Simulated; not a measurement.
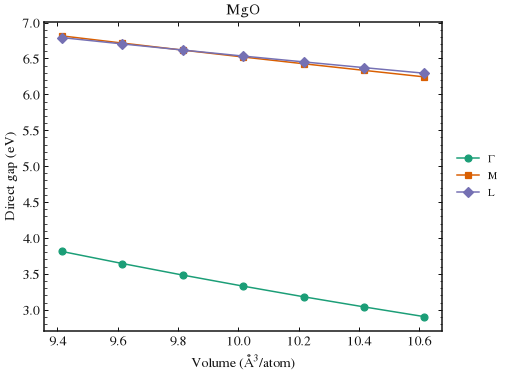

Direct gap at each named k point.

System: MgO, space group P-6m2, 2 atoms in the cell. The cell is scaled at fixed shape and fractional positions. At 10.02 Å³/atom, a = 2.938 Å, c = 2.680 Å (hexagonal axes). Method: PBEsol, all-electron LAPW, no spin polarisation, no spin-orbit coupling, 10×10×10 k mesh, Fermi-Dirac smearing of 0.05 eV.

**How does each gap move from 9.42 Å³/atom to 10.62 Å³/atom?**

Γ falls by 0.91 eV, M falls by 0.57 eV and L falls by 0.50 eV.

**What are the deformation potentials dE/d ln V?**

Straight lines against ln V have slopes of −7.6 eV at Γ, −4.8 eV at M and −4.1 eV at L.

The values:
| volume | Γ (eV) | M (eV) | L (eV) | pressure (GPa) |
| --- | --- | --- | --- | --- |
| 9.42 Å³/atom | 3.81 | 6.81 | 6.79 | 5.3 |
| 9.62 Å³/atom | 3.64 | 6.71 | 6.70 | 2.0 |
| 9.82 Å³/atom | 3.48 | 6.62 | 6.62 | −1.1 |
| 10.02 Å³/atom | 3.33 | 6.52 | 6.53 | −3.8 |
| 10.22 Å³/atom | 3.18 | 6.43 | 6.45 | −6.3 |
| 10.42 Å³/atom | 3.04 | 6.33 | 6.37 | −8.5 |
| 10.62 Å³/atom | 2.90 | 6.24 | 6.29 | −10.5 |

The smallest gap over all k points computed is 3.40, 3.24, 3.08, 2.93, 2.79, 2.65 and 2.52 eV in turn; it lies up to 0.41 eV under the lowest value plotted. LDA, GGA and most meta-GGA functionals understate gaps. The usual form of MgO is rocksalt. The mesh misses K and H, where a smaller gap can lie.

Timing: 7 timed runs behind this (PBEsol single point; inputs of 2 atoms) needed 7.3 to 8.6 s of wall time each (median 8.1 s), on one thread of Intel Xeon Platinum 8488C (Sapphire Rapids). Launch command: `dft run input.yaml --threads 1 --pin off --max-ram 3072MiB --backend cpu --events-out ev --progress --plain --runs-dir out`. The hosts were shared, and the program was a development build.
